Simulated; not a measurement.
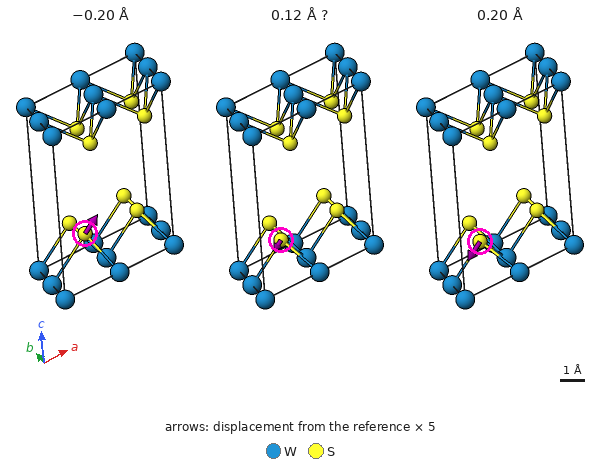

Energy scan for a crystal of WS₂ (R3m), in which an S atom (one in each cell of 12 atoms) is moved towards the nearest copy of atom 2 (W) at 2.391 Å, all else fixed. Style: ball-and-stick. Shown: the cell of the calculation, slightly off an axis. The ringed atoms are those of the scanned coordinate. Purple arrows: displacements from the reference.

These are results of DFT r2SCAN, scalar-relativistic, plane waves, PAW, not measurements. Set-up: plane-wave cutoff 500 eV; k-point mesh 6 × 6 × 6; occupations gaussian; smearing width 0.05 eV; no spin polarisation. Energies (free energies at the smearing named) are counted from the cell as listed in its source, which wasn't relaxed.

```
displacement (Å)  E − E(ref) (meV/cell)
           −0.20                    225
           −0.16                    144
           −0.12                     80
           −0.08                     33
           −0.04                      5
            0.00                      0
            0.08                     67
            0.12                      ?
            0.16                    260
            0.20                    414
```

**Fill in the missing row.**

A straight line between the two neighbours gives 164 meV/cell. A cubic through the four nearest rows (0.00, 0.08, 0.16, 0.20) gives, with Lagrange weights, (−0.0500)(0) + (0.5000)(67) + (0.7500)(260) + (−0.2000)(414) = 146 meV/cell. The calculation gives 146 meV/cell, so the cubic is right to the digits shown and the straight line 18 meV/cell too high, as the curve bends upwards here.

The whole profile:

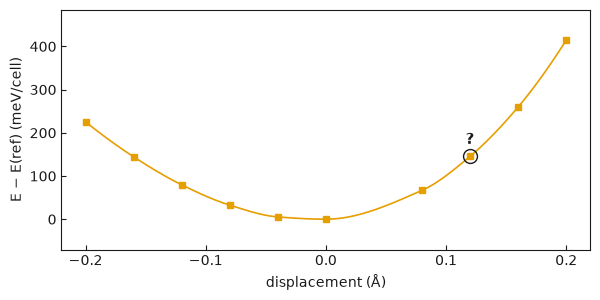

Limits of the set-up: layers or molecules are held without a dispersion correction, so any spacing between them is unreliable.

Run times: 10 of the runs behind this (r2SCAN single point; inputs of 12 atoms) took 83 s to 3.2 min of wall time each (median 2.3 min), on 2 threads of Arm Neoverse N1. Launch command: `dft run input.yaml --threads 2 --pin off --max-ram 5120MiB --backend cpu --events-out ev --progress --plain --runs-dir out`. The hosts were shared, so the times are rough. The program was a development build.
